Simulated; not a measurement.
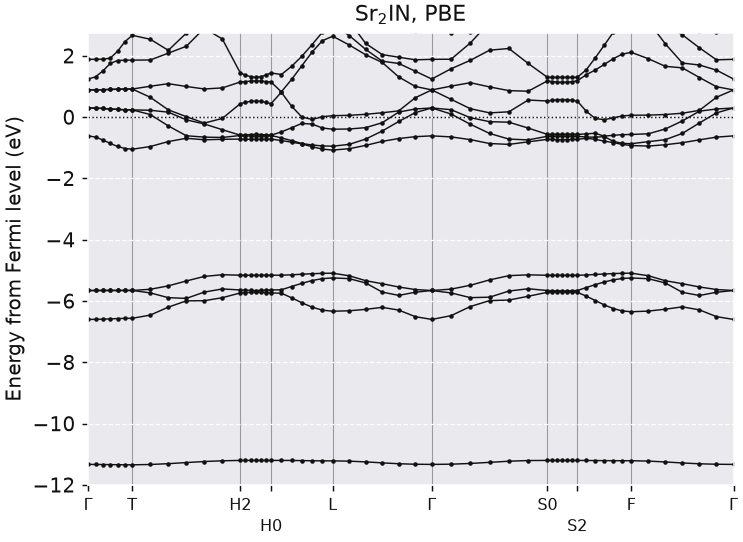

Band structure. Energies are counted from the Fermi level. The path runs straight from each named point to the next. The path has few k points, so lines between them are rough.

> Which Bravais lattice do the labels of the path belong to?

A rhombohedral lattice: the path Γ–T–H2–H0–L–Γ–S0–S2–F–Γ runs through the special points of its Brillouin zone.

The input:

```
crystal:
  lattice:
    - [2.02878, 3.513948, 0.0]
    - [-2.02878, 3.513948, 0.0]
    - [-2.02878, 1.171313, 7.795396]
  atoms:
    - { symbol: I, position: [0.0, 0.0, 0.0] }
    - { symbol: Sr, position: [0.2764, 0.4472, 0.8292] }
    - { symbol: Sr, position: [0.7236, 0.5528, 0.1708] }
    - { symbol: "N", position: [0.5, 0.0, 0.5] }
  symmetry: { tolerance: 0.0003 }
kpoints:
  mp_grid: { grid: [10, 10, 10], shift: [0, 0, 0] }
  band_path:
    path:
      - [0.0, 0.0, 0.0]
      - [0.0, 0.0, 0.5]
      - [0.3182818, -0.3182818, 0.1817182]
      - [0.3182818, -0.3634364, -0.1817182]
      - [0.5, 0.0, 0.0]
      - [0.0, 0.0, 0.0]
      - [0.3408591, -0.3408591, -0.3408591]
      - [0.3182818, -0.3408591, 0.0]
      - [0.0, -0.5, 0.0]
      - [0.0, 0.0, 0.0]
    npoints: 6
magnetization:
  spin_polarized: false
scf:
  occupations: { method: gaussian, width: 0.0243 }
  lower_state_search: "off"
  max_iter: 200
hamiltonian:
  pseudopotentials: { kind: paw }
  xc: pbe
basis:
  ecutwfc: 420
  fft_grid_basis: typed
output:
  forces: true
  stress: true
  eigenvalues: true
  bader: true
  populations: true
  elf: true
  write_potential: true
  volumetric_format: npy
  dos:
    e_range: [-12, 8]
    de: 0.05
    projected: { site_lists: { I: [I], "N": ["N"], Sr: [Sr] } }
checkpoint:
  read: saved_state
```

> Is there a gap at the Fermi level?

A metal: bands cross the Fermi level along this path.

> Which levels at S2 lie nearest to the Fermi level?

At S2 the nearest levels lie 0.56 eV below and 0.53 eV above the Fermi level.

> By band count a gap could open at this filling. What closes it?

The last band that the electron count would fill rises to 0.30 eV above the Fermi level at Γ, leaving holes there, and the next band dips to 0.19 eV below it between T and H2, holding electrons: an overlap of 0.49 eV.

The atoms aren't at rest in this cell (largest force 7.9 eV/Å), so the relaxed material can differ. The cell is at 22 GPa in this functional.

The run behind this (4 atoms in its input) took 33 s (wall time) on one thread (processor not recorded). The program was a development build.
